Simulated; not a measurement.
## What a change does: single-point calculation on TaN

System: TaN (6 atoms in the cell).
Method of run 1: DFT, PBEsol, dispersion d3bjatm, plane waves, PAW, no spin polarisation.

The structure derives from an entry of the Crystallography Open Database. Text and figures count atoms from 1; the logs count them from 0 in places.

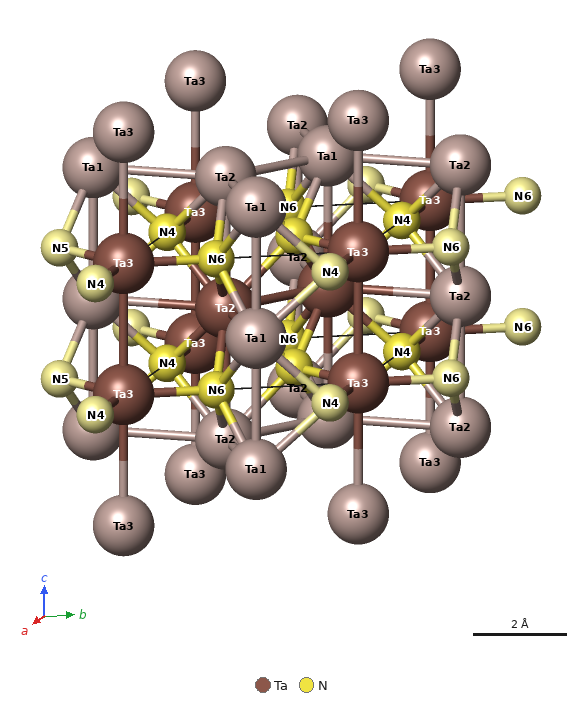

**Figure 1.** The structure (ball-and-stick view of the cell of the calculation, seen slightly off an axis; neighbours outside the cell are drawn fainter; atoms are numbered from 1 in the order of the input). An atom can appear more than once, as a periodic image.

### Input file, run 1
```yaml
crystal:
  lattice:
    - [5.1789208695, 0.0, 0.0]
    - [-2.5894604347, 4.4850770372, 0.0]
    - [0.0, 0.0, 2.895997273]
  atoms:
    - { symbol: Ta, position: [0.3333333333, 0.6666666667, 0.5] }
    - { symbol: Ta, position: [0.6666666667, 0.3333333333, 0.5] }
    - { symbol: Ta, position: [0.0, 0.0, 0.0] }
    - { symbol: "N", position: [0.3933709412, 0.0, 0.0] }
    - { symbol: "N", position: [0.6066290588, 0.6066290588, 0.0] }
    - { symbol: "N", position: [0.0, 0.3933709412, 0.0] }
basis:
  ecutwfc: 420
  ecutrho_ratio: 9
kpoints:
  mp_grid: { grid: [12, 12, 12] }
hamiltonian:
  xc: pbesol
  dispersion: d3bjatm
scf:
  occupations: { method: gaussian, width: 0.15 }
output:
  forces: true
  eigenvalues: true
  stress: true
```

Command:
```bash
dft run input.yaml --threads 2 --pin off --max-ram 5120MiB --backend cpu --events-out ev --progress --plain --runs-dir out
```

Hardware: 2 threads of Intel Xeon @ 2.50GHz (Skylake/Cascade Lake), 32 GiB of memory available, shared host.

### Output, shortened to warnings, some set-up lines, iterations and results (run 1)
```
Basis set: ecut = 420 eV, 1287 PW (Γ), exchange–correlation on 108×108×60 points (8 copies of the dense FFT grid, shifted against one another)
Symmetry: 12 space group operations
k-points: 133 of 1728 (time reversal used)
Initial density: superposition of atomic densities (neutral atoms: chi_scale 0, normalization atom), corrected by the library's trained network
[...]
SCF iter   1: F=—  HF=-30565.383183 eV  |F-HF|=—  |Δ(HF+E_count)|=         —  Δρ=1.21e-2  dr2=8.66e-2  ethr=1.77e-3  ⟨swp⟩=5.2  Hψ=17791  notcnv=0
SCF iter   2: F=—  HF=-30565.367079 eV  |F-HF|=—  |Δ(HF+E_count)|=   1.61e-2  Δρ=4.96e-3  dr2=1.29e-2  ethr=1.60e-4  ⟨swp⟩=2.3  Hψ=6751  notcnv=0
SCF iter   3: F=—  HF=-30565.365162 eV  |F-HF|=—  |Δ(HF+E_count)|=   1.92e-3  Δρ=2.19e-3  dr2=2.93e-3  ethr=2.38e-5  ⟨swp⟩=1.4  Hψ=4883  notcnv=0
SCF iter   4: F=—  HF=-30565.364490 eV  |F-HF|=—  |Δ(HF+E_count)|=   6.72e-4  Δρ=3.82e-4  dr2=6.55e-5  ethr=5.42e-6  ⟨swp⟩=2.0  Hψ=5998  notcnv=0
SCF iter   5: F=—  HF=-30565.364493 eV  |F-HF|=—  |Δ(HF+E_count)|=   2.68e-6  Δρ=6.48e-5  dr2=2.45e-6  ethr=1.21e-7  ⟨swp⟩=2.2  Hψ=6328  notcnv=0
SCF iter   6: F=—  HF=-30565.364492 eV  |F-HF|=—  |Δ(HF+E_count)|=   2.18e-7  Δρ=1.67e-5  dr2=1.96e-7  ethr=4.53e-9  ⟨swp⟩=2.5  Hψ=6953  notcnv=0
SCF iter   7: F=-30565.364492 eV  HF=-30565.364492 eV  |F-HF|=2.08e-9  |Δ(HF+E_count)|=   1.86e-8  Δρ=3.12e-6  dr2=5.52e-9  ethr=1.85e-10  ⟨swp⟩=9.0  Hψ=17480  notcnv=0
SCF 1 converged in 7 iterations: F = -30565.364492 eV  dr2 = 5.52e-9
SCF converged after 7 iterations
Free energy (F): -30565.364492 eV
Harris-Foulkes:  -30565.364492 eV  (|F-HF|=2.08e-9)
Internal energy: -30565.358544 eV  (E = F + TS)
E sigma→0 (E₀):  -30565.361518 eV
Entropy (-TS):   -0.005948 eV (-0.991 meV/atom)
Fermi energy:    19.894750 eV
--- Per-component energies (eV) ---
  E_band       = -212.396063
  E_kinetic    = 1498.834606
  E_local      = -2013.188581  (includes V_loc(G=0)·N_el)
  E_nonlocal   = 189.034473
  E_hartree    = 681.516051
  E_xc         = -833.349221
  E_vxc        = -844.526125  (∫ρ·V_xc dr)
  E_paw        = -25186.738599  (= ΣΔE_a)
  E_vpaw       = -405.582962  (= ΣTr[D̂ρ^β])
  E_aug_tail   = -0.000007  (compensation charges beyond the density's cutoff)
  E_ewald      = -4899.818683
  E_disp       = -2.373819  (pairwise vdW)
  E_core_change = 0.725236  (= ΣΔE_core)
  E_smearing   = -0.005948  (= −TS)
  E_closure    = 0.000000  (closes the sum)
  Σ components = -30565.364492   (vs F -30565.364492, Δ=0.00e0)
--- Forces (eV/Å), atoms counted from 1 ---
  atom   1  Ta    -0.00000000    -0.00000000     0.00000000
  atom   2  Ta     0.00000000     0.00000000     0.00000000
  atom   3  Ta    -0.00000000    -0.00000000     0.00000000
  atom   4  N     -0.00120417     0.00000000     0.00000000
  atom   5  N      0.00060209     0.00104284     0.00000000
  atom   6  N      0.00060209    -0.00104284     0.00000000
  max |Σ_I F_I| component: 3.49e-16 eV/Å
--- Stress (GPa, compression-positive) ---
       -5.032231      -0.000000      -0.000000
       -0.000000      -5.032231       0.000000
       -0.000000       0.000000      -5.075385
  P = ⅓ Tr σ = -5.0466 GPa (-50.466 kbar)
```

For run 2 the input was changed thus:
```diff
-  ecutrho_ratio: 9
-  dispersion: d3bjatm
```

What does this change do to the results?

The total energies belong to different models, so their difference says nothing on which is more stable or more accurate. The pressure goes from −5.05 to 0.00 GPa. The number of SCF iterations is the same.

### Output, shortened to warnings, some set-up lines, iterations and results (run 2)
```
Basis set: ecut = 420 eV, 1287 PW (Γ), exchange–correlation on 72×72×40 points (8 copies of the dense FFT grid, shifted against one another)
Symmetry: 12 space group operations
k-points: 133 of 1728 (time reversal used)
Initial density: superposition of atomic densities (neutral atoms: chi_scale 0, normalization atom), corrected by the library's trained network
[...]
SCF iter   1: F=—  HF=-30563.009222 eV  |F-HF|=—  |Δ(HF+E_count)|=         —  Δρ=1.20e-2  dr2=8.66e-2  ethr=1.77e-3  ⟨swp⟩=5.2  Hψ=17806  notcnv=0
SCF iter   2: F=—  HF=-30562.993201 eV  |F-HF|=—  |Δ(HF+E_count)|=   1.60e-2  Δρ=4.93e-3  dr2=1.29e-2  ethr=1.60e-4  ⟨swp⟩=2.3  Hψ=6787  notcnv=0
SCF iter   3: F=—  HF=-30562.991308 eV  |F-HF|=—  |Δ(HF+E_count)|=   1.89e-3  Δρ=2.18e-3  dr2=2.92e-3  ethr=2.38e-5  ⟨swp⟩=1.4  Hψ=4826  notcnv=0
SCF iter   4: F=—  HF=-30562.990640 eV  |F-HF|=—  |Δ(HF+E_count)|=   6.68e-4  Δρ=3.81e-4  dr2=6.53e-5  ethr=5.42e-6  ⟨swp⟩=2.0  Hψ=6009  notcnv=0
SCF iter   5: F=—  HF=-30562.990684 eV  |F-HF|=—  |Δ(HF+E_count)|=   4.49e-5  Δρ=6.44e-5  dr2=2.37e-6  ethr=1.21e-7  ⟨swp⟩=2.2  Hψ=6320  notcnv=0
SCF iter   6: F=—  HF=-30562.990684 eV  |F-HF|=—  |Δ(HF+E_count)|=   2.06e-7  Δρ=1.67e-5  dr2=1.96e-7  ethr=4.40e-9  ⟨swp⟩=2.5  Hψ=6989  notcnv=0
SCF iter   7: F=-30562.990684 eV  HF=-30562.990684 eV  |F-HF|=2.26e-9  |Δ(HF+E_count)|=   1.88e-8  Δρ=3.17e-6  dr2=5.73e-9  ethr=1.85e-10  ⟨swp⟩=9.0  Hψ=17476  notcnv=0
SCF 1 converged in 7 iterations: F = -30562.990684 eV  dr2 = 5.73e-9
SCF converged after 7 iterations
Free energy (F): -30562.990684 eV
Harris-Foulkes:  -30562.990684 eV  (|F-HF|=2.26e-9)
Internal energy: -30562.984736 eV  (E = F + TS)
E sigma→0 (E₀):  -30562.987710 eV
Entropy (-TS):   -0.005948 eV (-0.991 meV/atom)
Fermi energy:    19.894750 eV
--- Per-component energies (eV) ---
  E_band       = -212.396072
  E_kinetic    = 1498.834603
  E_local      = -2013.189394  (includes V_loc(G=0)·N_el)
  E_nonlocal   = 189.034440
  E_hartree    = 681.516044
  E_xc         = -833.349220
  E_vxc        = -844.526117  (∫ρ·V_xc dr)
  E_paw        = -25186.738596  (= ΣΔE_a)
  E_vpaw       = -405.582959  (= ΣTr[D̂ρ^β])
  E_aug_tail   = 0.000835  (compensation charges beyond the density's cutoff)
  E_ewald      = -4899.818683
  E_core_change = 0.725236  (= ΣΔE_core)
  E_smearing   = -0.005948  (= −TS)
  E_closure    = -0.000000  (closes the sum)
  Σ components = -30562.990684   (vs F -30562.990684, Δ=0.00e0)
--- Forces (eV/Å), atoms counted from 1 ---
  atom   1  Ta    -0.00000000    -0.00000000     0.00000000
  atom   2  Ta     0.00000000     0.00000000     0.00000000
  atom   3  Ta    -0.00000000    -0.00000000     0.00000000
  atom   4  N     -0.00035672     0.00000000     0.00000000
  atom   5  N      0.00017836     0.00030892     0.00000000
  atom   6  N      0.00017836    -0.00030892     0.00000000
  max |Σ_I F_I| component: 1.83e-16 eV/Å
--- Stress (GPa, compression-positive) ---
        0.016492       0.000000      -0.000000
        0.000000       0.016492       0.000000
       -0.000000       0.000000      -0.024987
  P = ⅓ Tr σ = 0.0027 GPa (0.027 kbar)
```

### The two runs side by side

```tsv
quantity	run 1	run 2
outcome	converged	converged
free energy per atom (eV)	−5094.2274	−5093.8318
energy per atom, smearing taken to zero (eV)	−5094.2269	−5093.8313
gap on the mesh (eV)	0.00	0.00
pressure (GPa)	−5.05	0.00
largest force (eV/Å)	0.001	0.000
SCF iterations	7	7
irreducible k-points	133	133
plane waves at Γ	1287	1287
wall time (shared host)	11 s	11 s
```

For both runs: Spin–orbit coupling is left out, which matters for Ta. For run 1: The cell is under a tension of 5.0 GPa at this level, so it is not at its volume of zero pressure.
